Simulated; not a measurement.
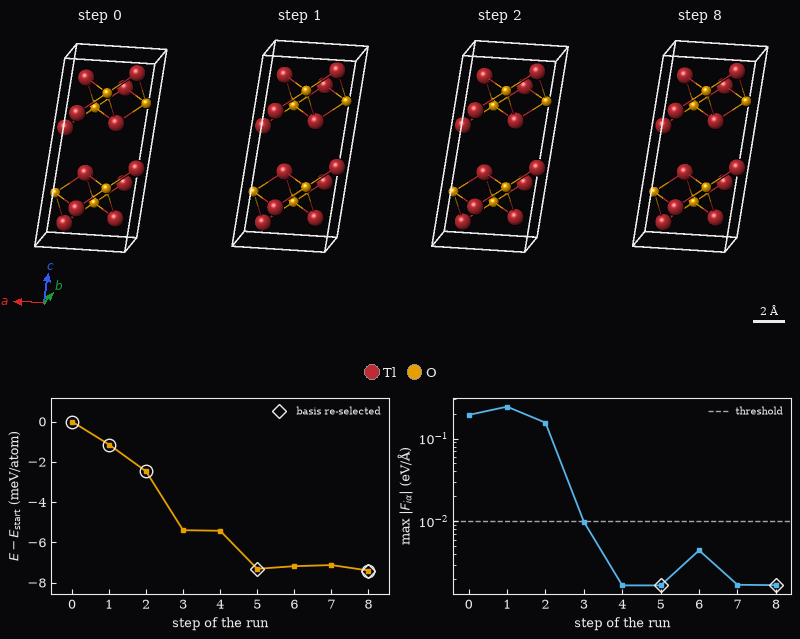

Frames of a relaxation of crystalline Tl₂O (set up in C2/m), marked on the history of the run. A ball-and-stick model of the conventional cell (2 times the calculation's cell), seen from a free direction. Lengths and directions refer to the drawn axes.

The calculation used DFT PBE, scalar-relativistic, plane waves, PAW. Set-up: plane-wave cutoff 420 eV; k-point mesh 10 × 10 × 2; occupations gaussian; smearing width 0.02 eV; no spin polarisation; cell and atoms relaxed; force threshold 0.01 eV/Å; at most 80 steps.

> What happens along the run?

The largest moves relative to the cell, 0.040 Å, are those of Tl atoms. Largest moves by element: Tl 0.040 Å, O 0.033 Å. The volume changes by +6.0 %, with a 6.132 → 6.275 Å (+2.3 %), b 3.546 → 3.623 Å (+2.2 %), c 13.300 → 13.485 Å (+1.4 %), β 98.9° → 99.0°. Near-neighbour distances that change, for instance: O–Tl 2.545 → 2.581 Å. The space group stays C2/m (No. 12). After 6 accepted moves (8 points after the start) the energy has fallen by 7.4 meV per atom. Largest force component: 0.19 eV/Å at the start, 0.0017 eV/Å at the end. Pressure: 2.00 GPa at the start and 0.00 GPa at the end. The SCF was repeated twice at an unchanged geometry on a basis and grid sized afresh for the cell, which shifted the energy by 1.9 meV per atom at most. From step 0 to 1: Tl atoms move most (0.03 Å), volume +7.5 %, energy −1.1 meV per atom. From step 1 to 2: Tl atoms move most (0.06 Å), volume +0.2 %, energy −1.3 meV per atom. From step 2 to 8: Tl atoms move most (0.03 Å), volume −1.6 %, energy −4.9 meV per atom.

```csv
step,"E − E(0), meV/atom","largest force component, eV/Å","pressure, GPa","volume, Å³/atom",note
0,0.00,0.1925,2.00,23.815,
1,-1.14,0.2420,-1.30,25.603,
2,-2.47,0.1553,0.03,25.648,
3,-5.39,0.0099,0.01,25.031,
4,-5.42,0.0017,0.00,25.026,
5,-7.31,0.0017,0.11,25.026,"same geometry, new basis"
6,-7.18,0.0045,0.02,25.186,
7,-7.12,0.0017,0.00,25.234,
8,-7.39,0.0017,0.00,25.234,"same geometry, new basis"
```

Cost: the PBE cell relaxation behind this (6 atoms in its input) took 3.1 min (wall time) on one thread of Arm Neoverse V1, with a peak memory of 0.54 GiB. The command was `dft run input.yaml --threads 1 --pin off --max-ram 2560MiB --backend cpu --events-out ev --progress --plain --runs-dir out`. The host was shared with other jobs. The program was a development build.
